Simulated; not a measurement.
System: InP3.

```yaml
crystal:
  lattice:
    - [7.48300, 0.00000, 0.00000]
    - [-3.74150, 6.48047, 0.00000]
    - [0.00000, 0.00000, 9.65291]
  atoms:
    - { symbol: In, position: [0.00000, 0.00000, 0.27025] }
    - { symbol: In, position: [0.66667, 0.33333, 0.60359] }
    - { symbol: In, position: [0.33333, 0.66667, 0.93692] }
    - { symbol: In, position: [0.66667, 0.33333, 0.06308] }
    - { symbol: In, position: [0.33333, 0.66667, 0.39641] }
    - { symbol: In, position: [0.00000, 0.00000, 0.72975] }
    - { symbol: P, position: [0.51786, 0.48214, 0.28043] }
    - { symbol: P, position: [0.18453, 0.81547, 0.61376] }
    - { symbol: P, position: [0.85120, 0.14880, 0.94709] }
    - { symbol: P, position: [0.51786, 0.03573, 0.28043] }
    - { symbol: P, position: [0.18453, 0.36906, 0.61376] }
    - { symbol: P, position: [0.85120, 0.70239, 0.94709] }
    - { symbol: P, position: [0.96427, 0.48214, 0.28043] }
    - { symbol: P, position: [0.63094, 0.81547, 0.61376] }
    - { symbol: P, position: [0.29761, 0.14880, 0.94709] }
    - { symbol: P, position: [0.14880, 0.85120, 0.05291] }
    - { symbol: P, position: [0.81547, 0.18453, 0.38624] }
    - { symbol: P, position: [0.48214, 0.51786, 0.71957] }
    - { symbol: P, position: [0.70239, 0.85120, 0.05291] }
    - { symbol: P, position: [0.36906, 0.18453, 0.38624] }
    - { symbol: P, position: [0.03573, 0.51786, 0.71957] }
    - { symbol: P, position: [0.14880, 0.29761, 0.05291] }
    - { symbol: P, position: [0.81547, 0.63094, 0.38624] }
    - { symbol: P, position: [0.48214, 0.96427, 0.71957] }
```

Space group R-3m; changed on purpose from its base cell (strain -0.0450 x Voigt [0, 0, 1, 0, 0, 0], atoms carried along); not relaxed (largest force 0.4 eV/Å); computed pressure about 3 GPa in this cell.

Theory: DFT r2SCAN, scalar-relativistic, plane waves, PAW.

What will maps of the valence pseudo-density and electron localisation function show?

Answer. In–P (2.64 Å): ρ at the midpoint is about 0.4 e/Å³; the ELF peaks at about 0.95 in the valence shell of P, 0.8 Å from its nucleus, and is about 0.60 at the midpoint.
In–P (2.85 Å): ρ is about 0.27 e/Å³ halfway; the ELF peaks at about 0.90 in the valence shell of P, 0.8 Å from its nucleus, and drops to about 0.20 between the two atoms.

Does the calculation give a band gap?

Answer. It has no gap at the Fermi level in this calculation.

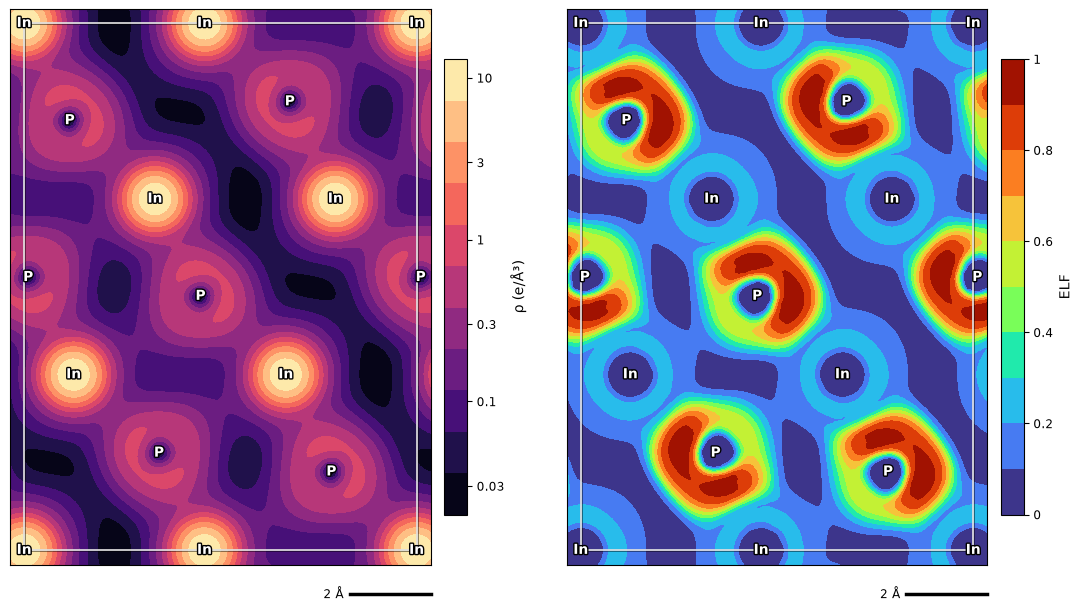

Computed valence pseudo-density and electron localisation function on the (110) plane of the conventional cell, in this order. 

In a PAW calculation such maps are meaningful between the atoms, not at the nuclei.

Run time: the r2SCAN single point behind this (8 atoms in its input) needed 11 s (wall time) on 2 threads of virtual AMD Turin (Zen 5), with a peak memory of 0.79 GiB. Launch command: `dft run input.yaml --threads 2 --pin off --max-ram 5120MiB --backend cpu --events-out ev --progress --plain --runs-dir out`. The host was shared, so the time is rough. The program was a development build.
